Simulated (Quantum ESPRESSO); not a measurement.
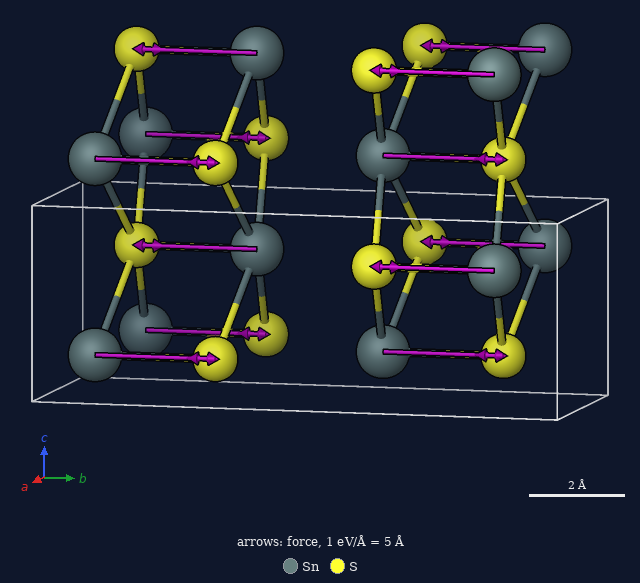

Starting geometry of crystalline SnS (set up in Cmcm) with the computed forces as purple arrows. A ball-and-stick model of the conventional cell (2 times the calculation's cell), repeated 1 × 1 × 2 with one cell outlined, seen slightly off an axis. Lengths and directions refer to the drawn axes.

The run lets cell and atoms move.

These are results of Kohn-Sham DFT of a periodic cell, LDA, PseudoDojo 0.4.1 SR LDA standard in Quantum ESPRESSO 7.5, not measurements.

The input:
```
&CONTROL
  calculation = 'vc-relax'
  prefix = 'pwscf'
  outdir = './tmp'
  pseudo_dir = './pseudo'
  tprnfor = .true.
  tstress = .true.
  disk_io = 'low'
  nstep = 40
  forc_conv_thr = 0.0004
  etot_conv_thr = 1d-05
/
&SYSTEM
  ibrav = 0
  nat = 4
  ntyp = 2
  ecutwfc = 72
  nbnd = 28
  occupations = 'smearing'
  smearing = 'fd'
  degauss = 0.00367493
/
&ELECTRONS
  conv_thr = 8d-10
  electron_maxstep = 120
  mixing_beta = 0.5
/
&IONS
  ion_dynamics = 'bfgs'
/
&CELL
  cell_dynamics = 'bfgs'
  press = 0
  press_conv_thr = 0.3
/
ATOMIC_SPECIES
Sn   118.7100 Sn.upf
S     32.0600 S.upf
CELL_PARAMETERS angstrom
   2.0740000000   -5.7400000000    0.0000000000
   2.0740000000    5.7400000000    0.0000000000
   0.0000000000    0.0000000000    4.1770000000
ATOMIC_POSITIONS angstrom
Sn     2.0740000000    4.3624000000    3.1327500000
Sn     2.0740000000   -4.3624000000    1.0442500000
S      2.0740000000    1.7334800000    3.1327500000
S      2.0740000000   -1.7334800000    1.0442500000
K_POINTS automatic
6 6 6 0 0 0
```

Launched with:
```bash
OMP_NUM_THREADS=1 pw.x -in pw.in > pw.out
```

Q: What follows when this structure is relaxed?

A: It isn't relaxed: the largest force vector, on Sn atoms, is 0.55 eV/Å. The final displacements follow the starting forces only in part (cosine between the two patterns 0.30). After 17 geometry steps the energy has fallen by 51.4 meV per atom. The largest force component goes from 0.55 to 0.0016 eV/Å. Pressure: −5.68 GPa at the start and 0.00 GPa at the end. The largest moves relative to the cell, 0.047 Å, are those of S atoms. By element the largest moves are S 0.047 Å, Sn 0.028 Å. The volume changes by −9.9 %, with a 4.148 → 4.001 Å (−3.5 %), b 11.480 → 11.186 Å (−2.6 %), c 4.177 → 4.003 Å (−4.2 %). Near-neighbour distances that change, for instance: S–Sn 2.965 → 2.843 Å, S–Sn 2.629 → 2.580 Å. Among the angles between lasting bonds that change: S–Sn–S 166.2° → 169.0°, Sn–S–Sn 166.2° → 169.0°. The space group stays Cmcm (No. 63).

Run time: the LDA cell relaxation behind this (4 atoms in its input) needed 32 min of wall time on one thread of Intel Xeon 6975P-C (Granite Rapids). The host was shared with other jobs, which can slow a run.
